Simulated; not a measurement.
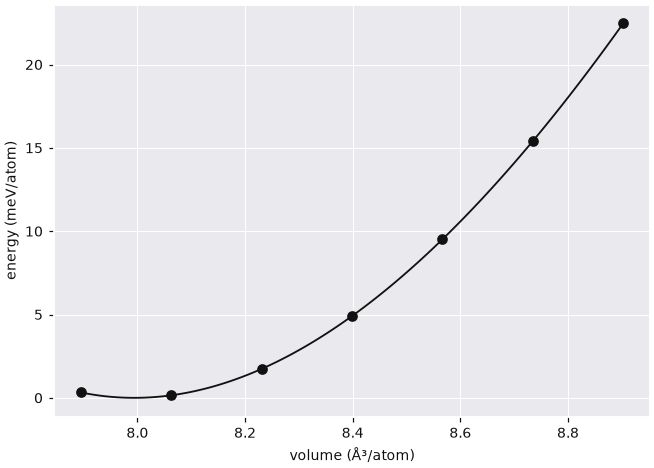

Figure. Energy against volume for Li₂O, space group Fm-3m (No. 225).

A third-order Birch–Murnaghan fit gives V0 = 7.99 Å³/atom, B0 = 83.2 GPa and B′ = 3.9. The energy is 0.33 meV/atom at volume 7.8949 Å³/atom and 22.48 meV/atom at 8.9027 Å³/atom; the lowest computed point is at volume 8.0628 Å³/atom (0.15 meV/atom).

Computed with an electronic-structure code: all-electron LAPW DFT, no spin polarisation; energies at scaled volumes of the given cell, shape and fractions fixed, counted from the fit's minimum, third-order Birch-Murnaghan fit. Level: PBEsol.

k mesh 10×10×10; occupations Fermi–Dirac; smearing width 0.05 eV; potentials all electron LAPW, scalar relativistic; program settings basis error eV/atom 0.002.

Cell as given: a = 3.291 Å, b = 3.291 Å, c = 3.291 Å, α = 60.00°, β = 60.00°, γ = 60.00°; 3 atoms.

Run time: a run of the PBEsol equation of state behind this (3 atoms in its input) needed 9 s on 2 threads of Intel Xeon 6975P-C (Granite Rapids). The host was shared, so the time is rough. The program was a development build.
